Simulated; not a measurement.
Run report: KZn₁₅S₁₆, geometry relaxation (part 3 of 3)

The same run, continued: KZn₁₅S₁₆ (defect cell, 32 atoms in the cell); DFT PBE, scalar-relativistic, plane waves, PAW, spin-polarised; cutoff 420 eV, 2×2×2 k-mesh, Gaussian smearing of 0.02 eV, collinear spins. The structure derives from a Materials Project entry. It belongs to a series of runs on one base structure; here: K_Zn, charge +0, atoms relaxed at the host's cell.

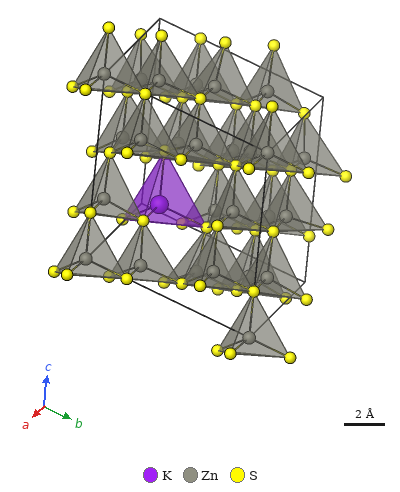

Figure 1. The geometry at step 3 of the log (polyhedral view of the cell of the calculation, seen slightly off an axis; polyhedra are completed across the faces of the cell).

## File populations.tsv, continued
```
14	Zn	2_3D	-	4.987556	4.983826
15	Zn	0_4S	-	0.370717	0.372568
15	Zn	2_3D	-	4.987556	4.983826
16	S	0_3S	-	0.924855	0.923566
16	S	1_3P	-	2.681308	2.539020
17	S	0_3S	-	0.928473	0.928391
17	S	1_3P	-	2.614802	2.581428
18	S	0_3S	-	0.928473	0.928391
18	S	1_3P	-	2.614802	2.581428
19	S	0_3S	-	0.928473	0.928391
19	S	1_3P	-	2.614802	2.581428
20	S	0_3S	-	0.924855	0.923566
20	S	1_3P	-	2.681308	2.539020
21	S	0_3S	-	0.928473	0.928391
21	S	1_3P	-	2.614802	2.581428
22	S	0_3S	-	0.928473	0.928391
22	S	1_3P	-	2.614802	2.581428
23	S	0_3S	-	0.924855	0.923566
23	S	1_3P	-	2.681308	2.539020
24	S	0_3S	-	0.924855	0.923566
24	S	1_3P	-	2.681308	2.539020
25	S	0_3S	-	0.928473	0.928391
25	S	1_3P	-	2.614802	2.581428
26	S	0_3S	-	0.928473	0.928391
26	S	1_3P	-	2.614802	2.581428
27	S	0_3S	-	0.928473	0.928391
27	S	1_3P	-	2.614802	2.581428
28	S	0_3S	-	0.928473	0.928391
28	S	1_3P	-	2.614802	2.581428
29	S	0_3S	-	0.928473	0.928391
29	S	1_3P	-	2.614802	2.581428
30	S	0_3S	-	0.928473	0.928391
30	S	1_3P	-	2.614802	2.581428
31	S	0_3S	-	0.928473	0.928391
31	S	1_3P	-	2.614802	2.581428
```

## Trajectory as extended XYZ (Å, eV, eV/Å), 3 of the 5 frames kept, from step=1 to step=5
```
32
Lattice="5.4424 5.4424 5.4424 -5.4424 5.4424 -5.4424 -5.4424 -5.4424 5.4424" Properties=species:S:1:pos:R:3:forces:R:3 step=1 energy=-65777.01924
K     0.0000    2.7212    2.7212    0.0000   0.0000   0.0000
Zn    0.0000    0.0000    5.4424   -0.1338   0.0640  -0.0640
Zn    2.7212    2.7212    5.4424   -0.0640   0.1338  -0.0640
Zn   -5.4424    2.7212    2.7212    0.0000   0.0000   0.0000
Zn   -2.7212    5.4424    2.7212    0.0640  -0.0640  -0.1338
Zn   -5.4424    2.7212   -2.7212    0.0000   0.0000   0.0000
Zn    0.0000    5.4424    0.0000   -0.1338  -0.0640   0.0640
Zn   -2.7212    2.7212    5.4424    0.0640  -0.1338  -0.0640
Zn   -5.4424    0.0000    0.0000    0.1338  -0.0640  -0.0640
Zn   -2.7212    2.7212    0.0000    0.0640   0.1338   0.0640
Zn    2.7212    5.4424    2.7212   -0.0640  -0.0640   0.1338
Zn   -5.4424   -2.7212    2.7212    0.0000   0.0000   0.0000
Zn   -2.7212    0.0000    2.7212    0.0640   0.0640   0.1338
Zn    0.0000    0.0000    0.0000    0.1338   0.0640   0.0640
Zn   -2.7212   -2.7212    5.4424   -0.0640  -0.1338   0.0640
Zn   -2.7212    5.4424   -2.7212   -0.0640   0.0640  -0.1338
S     1.3606    1.3606    1.3606    2.5026  -2.5026  -2.5026
S    -4.0818    4.0818   -1.3606   -0.0245  -0.0118  -0.0245
S    -1.3606    6.8029   -1.3606    0.0118   0.0245  -0.0245
S    -4.0818    1.3606    1.3606   -0.0118   0.0245   0.0245
S    -1.3606    4.0818    1.3606   -2.5026   2.5026  -2.5026
S     1.3606    6.8029    1.3606   -0.0245   0.0118   0.0245
S    -4.0818   -1.3606    4.0818   -0.0245  -0.0245  -0.0118
S    -1.3606    1.3606    4.0818   -2.5026  -2.5026   2.5026
S     1.3606    4.0818    4.0818    2.5026   2.5026   2.5026
S    -1.3606    1.3606   -1.3606    0.0245   0.0245  -0.0118
S    -1.3606   -1.3606    6.8029    0.0118  -0.0245   0.0245
S     1.3606    1.3606    6.8029   -0.0245   0.0245   0.0118
S    -1.3606   -1.3606    1.3606    0.0245  -0.0118   0.0245
S    -4.0818    4.0818    4.0818   -0.0118  -0.0245  -0.0245
S    -6.8029    1.3606   -1.3606    0.0245   0.0118  -0.0245
S    -6.8029   -1.3606    1.3606    0.0245  -0.0245   0.0118
32
Lattice="5.4424 5.4424 5.4424 -5.4424 5.4424 -5.4424 -5.4424 -5.4424 5.4424" Properties=species:S:1:pos:R:3:forces:R:3 step=3 energy=-65780.21760
K     0.0000    2.7212    2.7212    0.0000   0.0000   0.0000
Zn   -0.0074   -0.0429    5.4853    0.0323   0.0034  -0.0034
Zn    2.7641    2.7286    5.4853   -0.0034  -0.0323  -0.0034
Zn   -5.4424    2.7212    2.7212    0.0000   0.0000   0.0000
Zn   -2.7641    5.4853    2.7138    0.0034  -0.0034   0.0323
Zn   -5.4424    2.7212   -2.7212    0.0000   0.0000   0.0000
Zn   -0.0074    5.4853   -0.0429    0.0323  -0.0034   0.0034
Zn   -2.7641    2.7138    5.4853    0.0034   0.0323  -0.0034
Zn   -5.4349    0.0429    0.0429   -0.0323  -0.0034  -0.0034
Zn   -2.7641    2.7286   -0.0429    0.0034  -0.0323   0.0034
Zn    2.7641    5.4853    2.7286   -0.0034  -0.0034  -0.0323
Zn   -5.4424   -2.7212    2.7212    0.0000   0.0000   0.0000
Zn   -2.7641   -0.0429    2.7286    0.0034   0.0034  -0.0323
Zn    0.0074   -0.0429   -0.0429   -0.0323   0.0034   0.0034
Zn   -2.6783   -2.7286    5.3995   -0.0034   0.0323   0.0034
Zn   -2.6783    5.3995   -2.7286   -0.0034   0.0034   0.0323
S     1.5864    1.1348    1.1348    0.1915  -0.1915  -0.1915
S    -4.1080    4.0961   -1.3868   -0.0627   0.0065  -0.0627
S    -1.3749    6.8292   -1.3868   -0.0065   0.0627  -0.0627
S    -4.0675    1.3868    1.3868    0.0065   0.0627   0.0627
S    -1.5864    4.3076    1.1348   -0.1915   0.1915  -0.1915
S     1.3344    6.7886    1.3868   -0.0627  -0.0065   0.0627
S    -4.1080   -1.3868    4.0961   -0.0627  -0.0627   0.0065
S    -1.5864    1.1348    4.3076   -0.1915  -0.1915   0.1915
S     1.5864    4.3076    4.3076    0.1915   0.1915   0.1915
S    -1.3344    1.3868   -1.3463    0.0627   0.0627   0.0065
S    -1.3749   -1.3868    6.8292   -0.0065  -0.0627   0.0627
S     1.3344    1.3868    6.7886   -0.0627   0.0627  -0.0065
S    -1.3344   -1.3463    1.3868    0.0627   0.0065   0.0627
S    -4.0675    4.0556    4.0556    0.0065  -0.0627  -0.0627
S    -6.7767    1.3463   -1.3868    0.0627  -0.0065  -0.0627
S    -6.7767   -1.3868    1.3463    0.0627  -0.0627  -0.0065
32
Lattice="5.4424 5.4424 5.4424 -5.4424 5.4424 -5.4424 -5.4424 -5.4424 5.4424" Properties=species:S:1:pos:R:3:forces:R:3 step=5 energy=-65780.26727
K     0.0000    2.7212    2.7212    0.0000   0.0000   0.0000
Zn   -0.0054   -0.0513    5.4936    0.0148   0.0042  -0.0042
Zn    2.7725    2.7266    5.4936   -0.0042  -0.0148  -0.0042
Zn   -5.4424    2.7212    2.7212    0.0000   0.0000   0.0000
Zn   -2.7725    5.4936    2.7158    0.0042  -0.0042   0.0148
Zn   -5.4424    2.7212   -2.7212    0.0000   0.0000   0.0000
Zn   -0.0054    5.4936   -0.0513    0.0148  -0.0042   0.0042
Zn   -2.7725    2.7158    5.4936    0.0042   0.0148  -0.0042
Zn   -5.4369    0.0513    0.0513   -0.0148  -0.0042  -0.0042
Zn   -2.7725    2.7266   -0.0513    0.0042  -0.0148   0.0042
Zn    2.7725    5.4936    2.7266   -0.0042  -0.0042  -0.0148
Zn   -5.4424   -2.7212    2.7212    0.0000   0.0000   0.0000
Zn   -2.7725   -0.0513    2.7266    0.0042   0.0042  -0.0148
Zn    0.0054   -0.0513   -0.0513   -0.0148   0.0042   0.0042
Zn   -2.6699   -2.7266    5.3911   -0.0042   0.0148   0.0042
Zn   -2.6699    5.3911   -2.7266   -0.0042   0.0042   0.0148
S     1.6231    1.0980    1.0980    0.0020  -0.0020  -0.0020
S    -4.1185    4.0988   -1.3973   -0.0026   0.0055  -0.0026
S    -1.3776    6.8397   -1.3973   -0.0055   0.0026  -0.0026
S    -4.0647    1.3973    1.3973    0.0055   0.0026   0.0026
S    -1.6231    4.3443    1.0980   -0.0020   0.0020  -0.0020
S     1.3239    6.7859    1.3973   -0.0026  -0.0055   0.0026
S    -4.1185   -1.3973    4.0988   -0.0026  -0.0026   0.0055
S    -1.6231    1.0980    4.3443   -0.0020  -0.0020   0.0020
S     1.6231    4.3443    4.3443    0.0020   0.0020   0.0020
S    -1.3239    1.3973   -1.3436    0.0026   0.0026   0.0055
S    -1.3776   -1.3973    6.8397   -0.0055  -0.0026   0.0026
S     1.3239    1.3973    6.7859   -0.0026   0.0026  -0.0055
S    -1.3239   -1.3436    1.3973    0.0026   0.0055   0.0026
S    -4.0647    4.0450    4.0450    0.0055  -0.0026  -0.0026
S    -6.7662    1.3436   -1.3973    0.0026  -0.0055  -0.0026
S    -6.7662   -1.3973    1.3436    0.0026  -0.0026  -0.0055
```

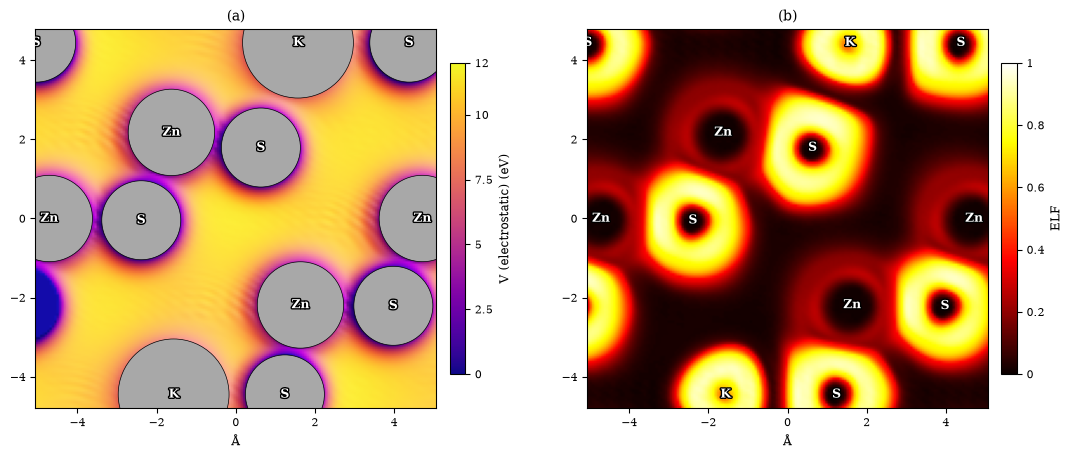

Figure 2. (a) electrostatic potential energy of an electron; (b) ELF on the (101̄) plane of the calculation cell. Grey discs, where drawn, cover atomic cores. Atoms in the plane: K, Zn and S. Zn–S (2.29 Å): the ELF is about 0.55 at the midpoint; no shared pair; the contact is polar. K–S (2.81 Å): the ELF peaks at about 0.90 in the valence shell of S, 0.8 Å from its nucleus, and drops to about 0.10 between the two atoms; a polar contact without a shared pair, in a metal. Zn–S (2.35 Å): the ELF is about 0.55 at the midpoint; no shared pair; the contact is polar. The strong features right at K lie inside the PAW spheres (semicore, d or f shells) and say nothing about bonding. Outside the cores the potential energy rises away from the atoms and is highest about 1.9 Å from the nearest atoms; outside the discs it spans about 11 eV, and its zero is arbitrary. In a PAW calculation such maps are meaningful between the atoms, not at the nuclei.

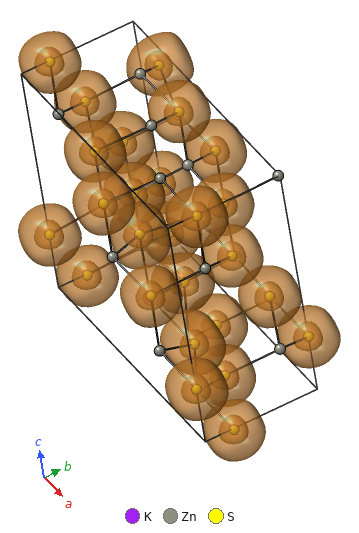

Figure 3. Isosurface of the electron localisation function at 0.7 (orange), seen slightly off an axis. Only the valence region is drawn (cores and ρ < 0.01 e/Å³ removed). Sticks mark near contacts. The outline is the calculation cell. Along the contacts the grid gives the following. Zn–S (2.29 Å): the ELF is about 0.55 at the midpoint (a polar contact without a shared pair, in a metal). K–S (2.81 Å): the ELF peaks at about 0.90 in the valence shell of S, 0.8 Å from its nucleus, and drops to about 0.10 between the two atoms (a polar contact without a shared pair, in a metal).

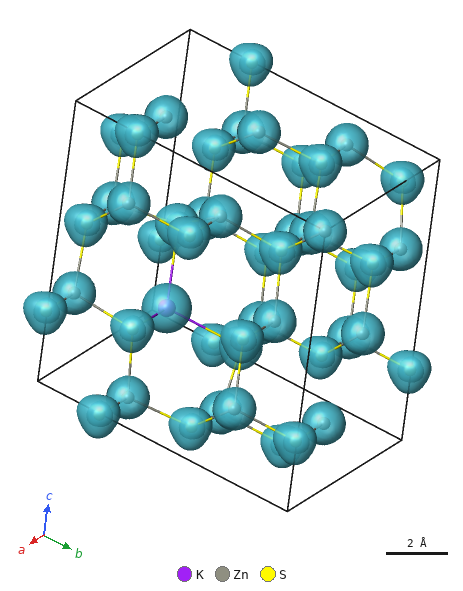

Figure 4. Isosurface of the valence charge density (pseudo) at 1 e/Å³ (cyan), seen slightly off an axis. Sticks mark near contacts. The outline is the calculation cell. At this value the density breaks into separate islands; it holds about 55 % of the electrons treated as valence (semicore included). It is pinched off along the Zn–S (2.29 Å), K–S (2.81 Å) and Zn–S (2.35 Å) contacts. On the grid the lowest density along these lines, outside the cores, is 0.52 e/Å³ (Zn–S, 2.29 Å), 0.19 e/Å³ (K–S, 2.81 Å) and 0.45 e/Å³ (Zn–S, 2.35 Å).

The run was set up as follows.

## The input
```yaml
crystal:
  lattice:
    - [5.4423572611, 5.4423572611, 5.4423572611]
    - [-5.4423572611, 5.4423572611, -5.4423572611]
    - [-5.4423572611, -5.4423572611, 5.4423572611]
  atoms:
    - { symbol: K, position: [0.5, 0.25, 0.25], spin: 0.2 }
    - { symbol: Zn, position: [0.5, 0.0, 0.5] }
    - { symbol: Zn, position: [0.75, 0.0, 0.25] }
    - { symbol: Zn, position: [0.5, 0.75, 0.75] }
    - { symbol: Zn, position: [0.75, 0.75, 0.5] }
    - { symbol: Zn, position: [0.0, 0.75, 0.25] }
    - { symbol: Zn, position: [0.5, 0.5, 0.0] }
    - { symbol: Zn, position: [0.75, 0.5, 0.75] }
    - { symbol: Zn, position: [0.0, 0.5, 0.5] }
    - { symbol: Zn, position: [0.25, 0.5, 0.25] }
    - { symbol: Zn, position: [0.75, 0.25, 0.0] }
    - { symbol: Zn, position: [0.0, 0.25, 0.75] }
    - { symbol: Zn, position: [0.25, 0.25, 0.5] }
    - { symbol: Zn, position: [0.0, 0.0, 0.0] }
    - { symbol: Zn, position: [0.25, 0.0, 0.75] }
    - { symbol: Zn, position: [0.25, 0.75, 0.0] }
    - { symbol: S, position: [0.25, 0.0, 0.0], spin: 0.2 }
    - { symbol: S, position: [0.25, 0.75, 0.25] }
    - { symbol: S, position: [0.5, 0.75, 0.0] }
    - { symbol: S, position: [0.25, 0.5, 0.5] }
    - { symbol: S, position: [0.5, 0.5, 0.25], spin: 0.2 }
    - { symbol: S, position: [0.75, 0.5, 0.0] }
    - { symbol: S, position: [0.25, 0.25, 0.75] }
    - { symbol: S, position: [0.5, 0.25, 0.5], spin: 0.2 }
    - { symbol: S, position: [0.75, 0.25, 0.25], spin: 0.2 }
    - { symbol: S, position: [0.0, 0.25, 0.0] }
    - { symbol: S, position: [0.5, 0.0, 0.75] }
    - { symbol: S, position: [0.75, 0.0, 0.5] }
    - { symbol: S, position: [0.0, 0.0, 0.25] }
    - { symbol: S, position: [0.75, 0.75, 0.75] }
    - { symbol: S, position: [0.0, 0.75, 0.5] }
    - { symbol: S, position: [0.0, 0.5, 0.75] }
  host:
    lattice:
      - [0.0, 2.7211786305, 2.7211786305]
      - [2.7211786305, 0.0, 2.7211786305]
      - [2.7211786305, 2.7211786305, 0.0]
    atoms:
      - { symbol: Zn, position: [0.0, 0.0, 0.0] }
      - { symbol: S, position: [0.25, 0.25, 0.25] }
basis:
  ecutwfc: 420
  xc_grid: 2
kpoints:
  mp_grid: { grid: [2, 2, 2], shift: [0.5, 0.5, 0.5] }
hamiltonian:
  xc: pbe
scf:
  occupations: { method: gaussian, width: 0.02 }
  lower_state_search: "off"
output:
  forces: true
  stress: false
  eigenvalues: true
  populations: true
  charged_corrections:
    defect_position: [0.5, 0.25, 0.25]
    epsilon: [[9.3731, 0.0, 0.0], [0.0, 9.3731, 0.0], [0.0, 0.0, 9.3731]]
  write_density: true
  write_potential: true
  elf: true
  volumetric_format: npy
magnetization:
  spin_polarized: true
relax:
  adjacent_minimum: "off"
  f_tol: 0.03
  max_steps: 40
```

Launch command:
```bash
dft run input.yaml --threads 8 --pin off --max-ram 16384MiB --backend cpu --events-out ev --progress --plain --runs-dir out
```

## Key numbers

| quantity | value |
| --- | --- |
| outcome | converged |
| electrons treated | 285 |
| free energy | −65780.2673 eV |
| Fermi energy | 5.550 eV |
| gap on the k-point mesh | none (metallic) |
| net moment of the cell | 1.00 μB |
| integrated absolute moment | 1.06 μB |
| final volume | 644.79 Å³ |
| largest force (length of the vector) at the end | 0.016 eV/Å |
| hardware | 8 threads of Arm Neoverse V1, 24 GiB of memory available, shared host |
| wall time | 1.7 min (CPU time 13 min) |
| peak memory | 2.4 GiB |
